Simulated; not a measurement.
Geometry relaxation, with input and output: TiO2

- system: TiO2 (P4₂/nmc, 12 atoms in the cell)
- method: DFT r2SCAN, scalar-relativistic, plane waves, PAW, no spin polarisation

The structure derives from a Materials Project entry. It belongs to a series of runs on one base structure; here: 4 of 4 Hf sites taken by Ti, cell and atoms relaxed. Figures and captions count atoms from 1; the log counts them from 0 in places.

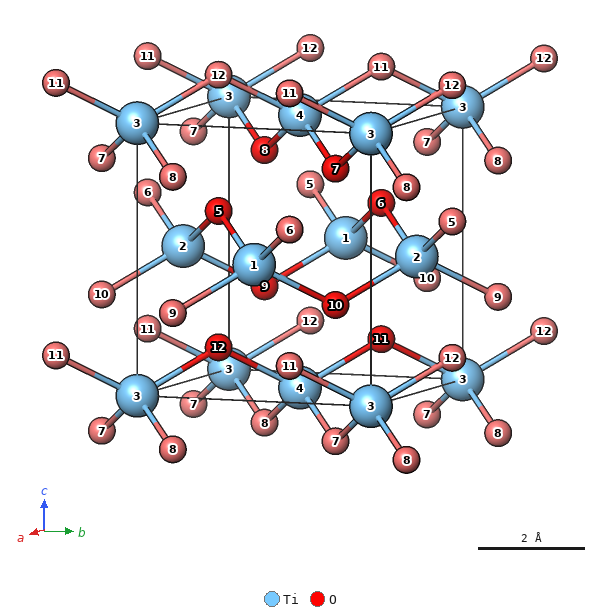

Figure 1. The structure as given in the input (ball-and-stick view of the cell of the calculation, seen slightly off an axis; neighbours outside the cell are drawn fainter; atoms are numbered from 1 in the order of the input). An atom can appear more than once, as a periodic image. Near neighbours in the periodic cell (some may lie outside the picture): Ti has 4 O at 1.88 Å; O has 2 Ti at 1.88 Å.

Results in brief

- outcome: converged
- space group (tolerance 0.01 Å): P4₂/nmc (137)
- electrons treated: 96
- free energy: −14583.8707 eV
- Fermi energy: 11.026 eV
- gap on the k-point mesh: 2.94 eV
- pressure: 0.01 GPa
- final volume: 118.03 Å³
- largest force (length of the vector) at the end: under 0.001 eV/Å
- final cell: a = 4.762 Å, b = 4.762 Å, c = 5.205 Å, α = 90.00°, β = 90.00°, γ = 90.00°
- hardware: 2 threads of Intel Xeon @ 2.50GHz (Skylake/Cascade Lake), 189 GiB of memory available, shared host
- wall time: 82 s (CPU time 2.6 min)
- peak memory: 0.8 GiB

The input
```yaml
crystal:
  lattice:
    - [3.3671171211, -3.3671171211, 0.0]
    - [3.3671171211, 3.3671171211, 0.0]
    - [0.0, 0.0, 5.2053216557]
  atoms:
    - { symbol: Ti, position: [0.0, 0.5, 0.5] }
    - { symbol: Ti, position: [0.5, 0.0, 0.5] }
    - { symbol: Ti, position: [0.0, 0.0, 0.0] }
    - { symbol: Ti, position: [0.5, 0.5, 0.0] }
    - { symbol: O, position: [0.75, 0.25, 0.662649579] }
    - { symbol: O, position: [0.25, 0.75, 0.662649579] }
    - { symbol: O, position: [0.75, 0.75, 0.837350421] }
    - { symbol: O, position: [0.25, 0.25, 0.837350421] }
    - { symbol: O, position: [0.25, 0.25, 0.337350421] }
    - { symbol: O, position: [0.75, 0.75, 0.337350421] }
    - { symbol: O, position: [0.25, 0.75, 0.162649579] }
    - { symbol: O, position: [0.75, 0.25, 0.162649579] }
basis:
  ecutwfc: 500
kpoints:
  mp_grid: { grid: [6, 6, 6] }
hamiltonian:
  xc: r2scan
scf:
  occupations: { method: gaussian, width: 0.02 }
output:
  forces: true
  stress: true
  eigenvalues: true
  write_density: true
  write_potential: true
  elf: true
  volumetric_format: npy
relax:
  adjacent_minimum: "off"
  f_tol: 0.015
  max_steps: 60
  cell: { stress_tol: 0.15 }
```

Run as:
```bash
dft run input.yaml --threads 2 --pin off --max-ram 5120MiB --backend cpu --events-out ev --progress --plain --runs-dir out
```

Log
```
Engine: dft, x86_64-unknown-linux-gnu
Pseudopotentials: kind: paw
Pseudopotential: Ti, paw, valence charge 12, recommended cutoff 500 eV (meta_gga), Ti.paw
Pseudopotential: O, paw, valence charge 6, recommended cutoff 500 eV (meta_gga), O.paw
Functional definition: r2SCAN
  parameter k0 = 0.174
  parameter k1 = 0.065
  parameter a1 = 4.9479
  exchange = r2scan_x(k0 = k0, k1 = k1, a1 = a1)
  correlation = r2scan_c
Crystal: 12 atoms, lattice volume = 118.030 Å³
Basis set: ecut = 500 eV, 3027 PW (Γ), exchange–correlation on 144×144×160 points (64 copies of the dense FFT grid, shifted against one another)
Bands: 60, of which v1, the nominal top of the filled ones, is band 48 counted from 1 (47 counted from 0)
Symmetry: 32 space group operations
Space group: P42/nmc (ITA 137), of the structure as read, at distance tolerance 4.9e-5 Å
k-points: 40 of 216
Non-local potential: Ti, projectors of the file, l = 0: 3, l = 1: 2, l = 2: 3, l = 3: 1
Non-local potential: O, projectors of the file, l = 0: 2, l = 1: 2, l = 2: 1
PAW form: soft (Blöchl's): semilocal exchange-correlation on the pseudo side does not see the compensation charge
PAW frozen core: Ti, regenerated for the run's functional (the file was generated under x = pbe(κ = 0.804, μ = 0.2195149727645171), c = pbe(β = 0.06672455060314922))
PAW frozen core: O, regenerated for the run's functional (the file was generated under x = pbe(κ = 0.804, μ = 0.2195149727645171), c = pbe(β = 0.06672455060314922))
PAW one-centre angular grid: Ti, 590 points (default); XC on 160 Gauss nodes
PAW one-centre angular grid: O, 302 points (default); XC on 160 Gauss nodes
Initial density: superposition of atomic densities (neutral atoms: chi_scale 0, normalization atom), corrected by the library's trained network
Initial wavefunctions: pseudopotential atomic-orbital guess
Functional: x = r2scan, c = r2scan; τ floored in thin density (d = 2e-4 eV/Å³)
SCF iter   1: F=—  HF=-14583.809248 eV  |F-HF|=—  |Δ(HF+E_count)|=         —  Δρ=3.10e-2  dr2=1.29e0  dr2_τ=8.49e-1  ethr=1.77e-3  ⟨swp⟩=5.3  Hψ=8863  notcnv=0
preconditioner: auto → Resta (q_TF=auto, 2.636 Å⁻¹)  ε∞=7.3  [insulator: Δε(μ)=3.470 eV  Ē_g=10.909 eV  σ=0.020 eV  W_gap=1.00  n_scr=28 (ndim 8)  ℏωp=27.3 eV  f_vac=0.008  D(μ)=0.00/eV (n_scr^D=0)  ε∞_Penn≈7.3]
SCF iter   2: F=—  HF=-14583.881510 eV  |F-HF|=—  |Δ(HF+E_count)|=   7.23e-2  Δρ=1.40e-2  dr2=1.20e-1  dr2_τ=6.96e-2  ethr=1.35e-3  ⟨swp⟩=3.3  Hψ=4914  notcnv=0  defer=237
SCF iter   3: F=—  HF=-14583.869174 eV  |F-HF|=—  |Δ(HF+E_count)|=   1.23e-2  Δρ=4.57e-3  dr2=1.23e-2  dr2_τ=1.30e-3  ethr=1.25e-4  ⟨swp⟩=2.2  Hψ=3687  notcnv=0  defer=237
SCF iter   4: F=—  HF=-14583.870750 eV  |F-HF|=—  |Δ(HF+E_count)|=   1.58e-3  Δρ=1.40e-3  dr2=1.43e-3  dr2_τ=2.61e-4  ethr=1.28e-5  ⟨swp⟩=2.0  Hψ=3366  notcnv=0  defer=237
SCF iter   5: F=—  HF=-14583.870735 eV  |F-HF|=—  |Δ(HF+E_count)|=   1.51e-5  Δρ=1.80e-4  dr2=2.66e-5  dr2_τ=3.27e-6  ethr=1.49e-6  ⟨swp⟩=2.0  Hψ=3366  notcnv=0  defer=237
SCF iter   6: F=—  HF=-14583.870738 eV  |F-HF|=—  |Δ(HF+E_count)|=   2.89e-6  Δρ=4.26e-5  dr2=2.60e-6  dr2_τ=1.36e-7  ethr=2.77e-8  ⟨swp⟩=3.0  Hψ=4424  notcnv=0  defer=237
SCF iter   7: F=—  HF=-14583.870738 eV  |F-HF|=—  |Δ(HF+E_count)|=   1.08e-7  Δρ=1.47e-5  dr2=2.97e-7  dr2_τ=1.67e-8  ethr=2.70e-9  ⟨swp⟩=2.0  Hψ=3101  notcnv=0  defer=237
SCF iter   8: F=-14583.870738 eV  HF=-14583.870738 eV  |F-HF|=3.44e-10  |Δ(HF+E_count)|=   2.34e-8  Δρ=1.40e-6  dr2=2.95e-9  dr2_τ=3.23e-10  ethr=1.04e-10  ⟨swp⟩=12.6  Hψ=14542  notcnv=0
SCF 1 converged in 8 iterations: F = -14583.870738 eV  dr2 = 2.95e-9
  greatest PAW one-centre occupation: 0.999 electrons in one spin orbital (limit 2), on the Ti atom at site 3 (counted from 0), in its partial waves of l = 0
relax step   1: F+E_penalty+E_count = -14583.87073789 eV  Δ(F+E_penalty+E_count) = +0.000e0 eV  max|allowed force component| = 1.172e-4 eV/Å  Δτ_max = 0.0000 Å  P = +0.007 GPa  Ω = 118.030 Å³  (8 SCF iters, dr2 threshold 1.00e-7 eV, accepted)
Initial density: handed on by an earlier stage of this run
Initial wavefunctions: pseudopotential atomic-orbital guess (no wavefunctions were taken with the density)
iter 1 solved again at ethr=1.35e-8 eV; its pass at ethr=3.10e-3 eV (dr2=1.29e-5 eV) is discarded
SCF iter   1: F=—  HF=-14583.870737 eV  |F-HF|=—  |Δ(HF+E_count)|=         —  Δρ=1.38e-6  dr2=2.72e-9  dr2_τ=3.67e-10  ethr=1.35e-8  ⟨swp⟩=3.5  Hψ=15264  notcnv=0
preconditioner: auto → Resta (q_TF=auto, 2.636 Å⁻¹)  ε∞=7.9  [insulator: Δε(μ)=2.938 eV  Ē_g=10.434 eV  σ=0.020 eV  W_gap=1.00  n_scr=28 (ndim 8)  ℏωp=27.3 eV  f_vac=0.011  D(μ)=0.00/eV (n_scr^D=0)  ε∞_Penn≈7.9]
SCF iter   2: F=—  HF=-14583.870738 eV  |F-HF|=—  |Δ(HF+E_count)|=   1.03e-6  Δρ=1.00e-6  dr2=1.57e-9  dr2_τ=4.53e-11  ethr=2.83e-12  ⟨swp⟩=2.9  Hψ=4842  notcnv=0
SCF iter   3: F=—  HF=-14583.870738 eV  |F-HF|=—  |Δ(HF+E_count)|=  5.80e-10  Δρ=1.31e-6  dr2=1.80e-9  dr2_τ=2.23e-10  ethr=1.12e-12  ⟨swp⟩=7.0  Hψ=11318  notcnv=0
SCF iter   4: F=-14583.870738 eV  HF=-14583.870738 eV  |F-HF|=1.82e-11  |Δ(HF+E_count)|=  2.95e-10  Δρ=2.65e-7  dr2=3.91e-11  dr2_τ=8.59e-12  ethr=1.12e-12  ⟨swp⟩=4.7  Hψ=11129  notcnv=0
SCF 2 converged in 4 iterations: F = -14583.870738 eV  dr2 = 3.91e-11
relax step   2: F+E_penalty+E_count = -14583.87073789 eV  Δ(F+E_penalty+E_count) = -2.838e-10 eV  max|allowed force component| = 1.148e-4 eV/Å  Δτ_max = 0.0000 Å  P = +0.007 GPa  Ω = 118.030 Å³  stress off target by 8.75e-3 GPa  SCF on the basis re-selected at this cell (its energy is not comparable with the rows above)  (4 SCF iters)
```

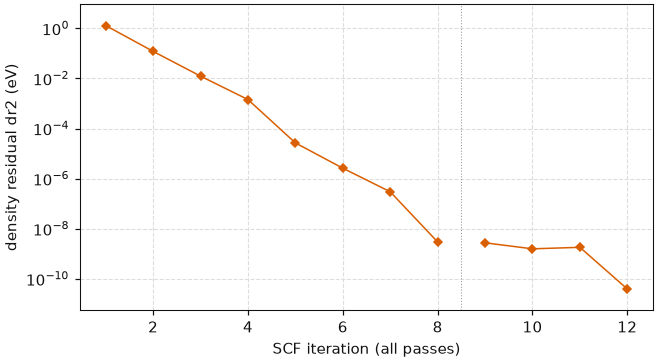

Figure 2. Convergence of the self-consistent field: density residual dr2 against the SCF iteration. The dotted lines part the SCF passes of the relaxation: geometry steps, rejected trials and re-solves on a re-selected basis. The passes take 8 and 4 iterations.

```
basis re-selected at this cell: Δ(F+E_penalty+E_count) = -2.838e-10 eV, ΔP = -0.000 GPa vs the last step (what re-selecting the basis moved, of the pressure what is left beyond the Pulay correction that the steps carried, after the strain that the cell walked since its last selection, with what the two solves' SCF thresholds leave and, on support functions, any second-order correction that the steps lacked; it is no measure of the basis error at this ecutwfc). This SCF's stress stands 8.75e-3 GPa from its target on what of the cell is left free (relax.cell.stress_tol is 1.50e-1 GPa) and its largest allowed force component is 1.15e-4 eV/Å (relax.f_tol is 1.50e-2 eV/Å): within both
SCF converged after 4 iterations
Free energy (F): -14583.870738 eV
Harris-Foulkes:  -14583.870738 eV  (|F-HF|=1.82e-11)
Internal energy: -14583.870738 eV  (E = F + TS)
E sigma→0 (E₀):  -14583.870738 eV
Fermi energy:    11.026074 eV
--- Per-component energies (eV) ---
  E_band       = -771.760837
  E_kinetic    = 2506.949641
  E_local      = -5599.401307  (includes V_loc(G=0)·N_el)
  E_nonlocal   = 387.792423
  E_hartree    = 2114.299766
  E_xc         = -966.839933
  E_vxc        = -1387.881825  (∫ρ·V_xc dr)
  E_paw        = -5496.533987  (= ΣΔE_a)
  E_vpaw       = -998.979580  (= ΣTr[D̂ρ^β])
  E_aug_tail   = 0.008740  (compensation charges beyond the density's cutoff)
  E_vtau       = 91.151695  (kinetic-family band-sum trace: ∫τ·v_τ [+ j·A + Jᵃ·Aᵃ] dr)
  E_ewald      = -7528.876726
  E_core_change = -1.269356  (= ΣΔE_core)
  E_smearing   = -0.000000  (= −TS)
  E_closure    = -0.000000  (closes the sum)
  Σ components = -14583.870738   (vs F -14583.870738, Δ=0.00e0)
--- Forces (eV/Å), atoms counted from 1 ---
  atom   1  Ti     0.00000000     0.00000000     0.00000000
  atom   2  Ti     0.00000000     0.00000000     0.00000000
  atom   3  Ti     0.00000000     0.00000000     0.00000000
  atom   4  Ti     0.00000000     0.00000000     0.00000000
  atom   5  O      0.00000000     0.00000000    -0.00011479
  atom   6  O      0.00000000     0.00000000    -0.00011479
  atom   7  O      0.00000000    -0.00000000     0.00011479
  atom   8  O      0.00000000    -0.00000000     0.00011479
  atom   9  O      0.00000000    -0.00000000     0.00011479
  atom  10  O      0.00000000    -0.00000000     0.00011479
  atom  11  O      0.00000000     0.00000000    -0.00011479
  atom  12  O      0.00000000     0.00000000    -0.00011479
  max |Σ_I F_I| component: 1.04e-17 eV/Å
--- Stress (GPa, compression-positive) ---
        0.008753      -0.000000       0.000000
        0.000000       0.008753       0.000000
        0.000000       0.000000       0.002685
  P = ⅓ Tr σ = 0.0067 GPa (0.067 kbar)
--- Band table (eV; the first three rows and the last of 40) ---
  k-point 0: bands = ["-49.0989", "-49.0817", "-49.0702", "-49.0702", "-24.4444", "-24.4444", "-24.4378", "-24.3317", "-24.3317", "-24.2924", "-24.2924", "-24.2617", "-24.2116", "-24.2116", "-24.1695", "-24.1695", "-9.6225", "-8.1975", "-7.8646", "-7.8224", "-7.8224", "-7.6601", "-7.6601", "-7.3295", "4.0182", "4.0182", "4.5689", "5.0108", "5.0629", "5.0629", "5.8526", "5.8526", "6.2746", "6.2746", "6.7649", "6.7649", "7.3761", "7.3761", "7.5420", "8.0293", "8.0293", "8.4460", "8.4460", "8.9440", "8.9440", "9.1163", "9.5261", "9.5261", "12.4951", "12.7486", "12.7486", "12.9223", "13.3718", "13.4335", "13.4335", "13.8458", "13.8458", "14.6699", "14.8258", "14.8258"]
  k-point 1: bands = ["-49.0977", "-49.0828", "-49.0702", "-49.0702", "-24.4369", "-24.4369", "-24.4264", "-24.3393", "-24.3393", "-24.2925", "-24.2925", "-24.2738", "-24.2088", "-24.2088", "-24.1723", "-24.1723", "-9.5428", "-8.3202", "-7.8249", "-7.8124", "-7.8124", "-7.6720", "-7.6720", "-7.3523", "4.1126", "4.1126", "4.7060", "5.0957", "5.0957", "5.2830", "5.7838", "5.7838", "6.4243", "6.4243", "6.5443", "6.5443", "7.2866", "7.5857", "7.5857", "7.6412", "7.6412", "8.7212", "8.7212", "8.7873", "8.7873", "8.7890", "9.5340", "9.5340", "12.5225", "12.8229", "12.8229", "12.8923", "13.4426", "13.4815", "13.4815", "13.8287", "13.8287", "14.4523", "14.7102", "14.7102"]
  k-point 2: bands = ["-49.0946", "-49.0860", "-49.0702", "-49.0702", "-24.4165", "-24.4165", "-24.3948", "-24.3601", "-24.3601", "-24.3068", "-24.2926", "-24.2926", "-24.2012", "-24.2012", "-24.1799", "-24.1799", "-9.3176", "-8.6228", "-7.7847", "-7.7847", "-7.7166", "-7.7036", "-7.7036", "-7.4351", "4.3538", "4.3538", "5.1500", "5.1757", "5.1757", "5.5765", "5.5765", "5.9857", "6.2379", "6.2379", "6.6391", "6.8485", "6.8485", "7.2442", "7.2442", "7.8568", "7.8568", "7.9639", "8.1587", "8.1587", "9.1068", "9.1068", "9.5494", "9.5494", "12.5981", "12.8116", "12.9917", "12.9917", "13.5875", "13.5875", "13.6329", "13.7778", "13.7778", "14.1621", "14.4884", "14.4884"]
  k-point 39: bands = ["-49.0802", "-49.0802", "-49.0802", "-49.0802", "-24.4376", "-24.4376", "-24.4376", "-24.4376", "-24.2832", "-24.2832", "-24.2832", "-24.2832", "-24.1815", "-24.1815", "-24.1815", "-24.1815", "-8.3296", "-8.3296", "-8.3296", "-8.3296", "-7.7552", "-7.7552", "-7.7552", "-7.7552", "5.2147", "5.2147", "5.2147", "5.2147", "5.9648", "5.9648", "5.9648", "5.9648", "6.2218", "6.2218", "6.2218", "6.2218", "7.6195", "7.6195", "7.6195", "7.6195", "7.6807", "7.6807", "7.6807", "7.6807", "8.8753", "8.8753", "8.8753", "8.8753", "12.7428", "12.7428", "12.7428", "12.7428", "13.4444", "13.4444", "13.4444", "13.4444", "13.8382", "13.8382", "13.8382", "13.8382"]
--- Relaxed structure (1 steps of the walk, 1 accepted, 1 SCFs on fresh bases) ---
  F+E_penalty+E_count = -14583.87073789 eV   max|allowed force component| = 1.148e-4 eV/Å   (the final SCF, on the basis selected at the relaxed cell)
  cell:  # Å, volume = 118.0304 Å³
    - [3.3671171211, -3.3671171211, 0.0]
    - [3.3671171211, 3.3671171211, 0.0]
    - [0.0, 0.0, 5.2053216557]
  atoms:
    - { symbol: Ti, position: [0.0, 0.5, 0.5] }
    - { symbol: Ti, position: [0.5, 0.0, 0.5] }
    - { symbol: Ti, position: [0.0, 0.0, 0.0] }
    - { symbol: Ti, position: [0.5, 0.5, 0.0] }
    - { symbol: O, position: [0.75, 0.24999999999999994, 0.6626495790000001] }
    - { symbol: O, position: [0.24999999999999994, 0.75, 0.6626495790000001] }
    - { symbol: O, position: [0.7500000000000001, 0.7500000000000001, 0.8373504210000001] }
    - { symbol: O, position: [0.25, 0.25, 0.8373504210000001] }
    - { symbol: O, position: [0.25, 0.25, 0.33735042100000007] }
    - { symbol: O, position: [0.7500000000000001, 0.7500000000000001, 0.33735042100000007] }
    - { symbol: O, position: [0.24999999999999994, 0.75, 0.162649579] }
    - { symbol: O, position: [0.75, 0.24999999999999994, 0.162649579] }
```

Trajectory as extended XYZ (Å, eV, eV/Å), 2 frames, from step=1 to step=2
```
12
Lattice="3.3671 -3.3671 0.0000 3.3671 3.3671 0.0000 0.0000 0.0000 5.2053" Properties=species:S:1:pos:R:3:forces:R:3 step=1 energy=-14583.87074 pressure_GPa=0.01
Ti    1.6836    1.6836    2.6027    0.0000   0.0000   0.0000
Ti    1.6836   -1.6836    2.6027    0.0000   0.0000   0.0000
Ti    0.0000    0.0000    0.0000    0.0000   0.0000   0.0000
Ti    3.3671    0.0000    0.0000    0.0000   0.0000   0.0000
O     3.3671   -1.6836    3.4493    0.0000   0.0000  -0.0001
O     3.3671    1.6836    3.4493    0.0000   0.0000  -0.0001
O     5.0507    0.0000    4.3587    0.0000   0.0000   0.0001
O     1.6836    0.0000    4.3587    0.0000   0.0000   0.0001
O     1.6836    0.0000    1.7560    0.0000   0.0000   0.0001
O     5.0507    0.0000    1.7560    0.0000   0.0000   0.0001
O     3.3671    1.6836    0.8466    0.0000   0.0000  -0.0001
O     3.3671   -1.6836    0.8466    0.0000   0.0000  -0.0001
12
Lattice="3.3671 -3.3671 0.0000 3.3671 3.3671 0.0000 0.0000 0.0000 5.2053" Properties=species:S:1:pos:R:3:forces:R:3 step=2 energy=-14583.87074 pressure_GPa=0.01
Ti    1.6836    1.6836    2.6027    0.0000   0.0000   0.0000
Ti    1.6836   -1.6836    2.6027    0.0000   0.0000   0.0000
Ti    0.0000    0.0000    0.0000    0.0000   0.0000   0.0000
Ti    3.3671    0.0000    0.0000    0.0000   0.0000   0.0000
O     3.3671   -1.6836    3.4493    0.0000   0.0000  -0.0001
O     3.3671    1.6836    3.4493    0.0000   0.0000  -0.0001
O     5.0507    0.0000    4.3587    0.0000   0.0000   0.0001
O     1.6836    0.0000    4.3587    0.0000   0.0000   0.0001
O     1.6836    0.0000    1.7560    0.0000   0.0000   0.0001
O     5.0507    0.0000    1.7560    0.0000   0.0000   0.0001
O     3.3671    1.6836    0.8466    0.0000   0.0000  -0.0001
O     3.3671   -1.6836    0.8466    0.0000   0.0000  -0.0001
```

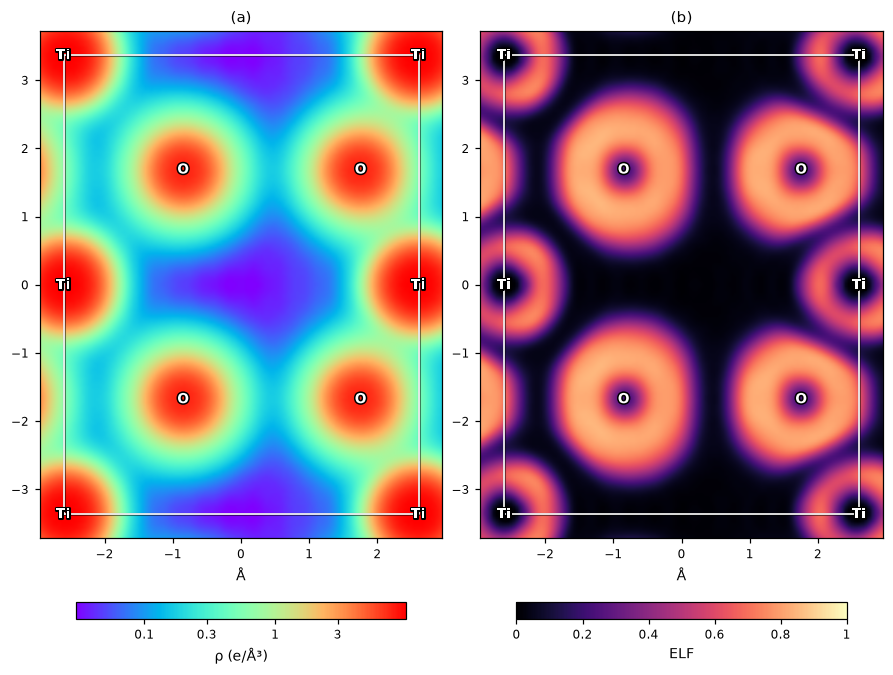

Figure 3. (a) valence electron density; (b) ELF on the (110) plane of the calculation cell. Ti–O (1.88 Å): ρ at the midpoint is about 0.87 e/Å³; the ELF is about 0.25 at the midpoint. Away from the nuclei the density in this plane falls to 0.03 e/Å³ at its lowest. The strong features right at Ti lie inside the PAW spheres (semicore, d or f shells) and say nothing about bonding. The plotted fields are those of the smooth pseudo-waves, so they aren't physical inside the PAW spheres.

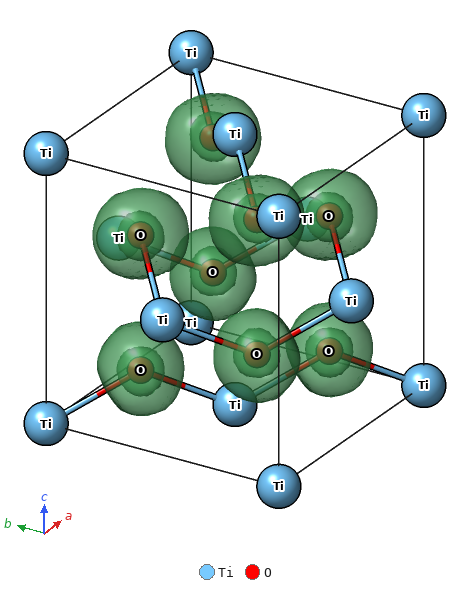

Figure 4. Isosurface of the electron localisation function at 0.75 (green), seen at an oblique angle. Only the valence region is drawn (cores and ρ < 0.01 e/Å³ removed). Sticks mark near contacts. The outline is the calculation cell. Profiles from the grid: Ti–O (1.88 Å): the ELF is about 0.25 at the midpoint.
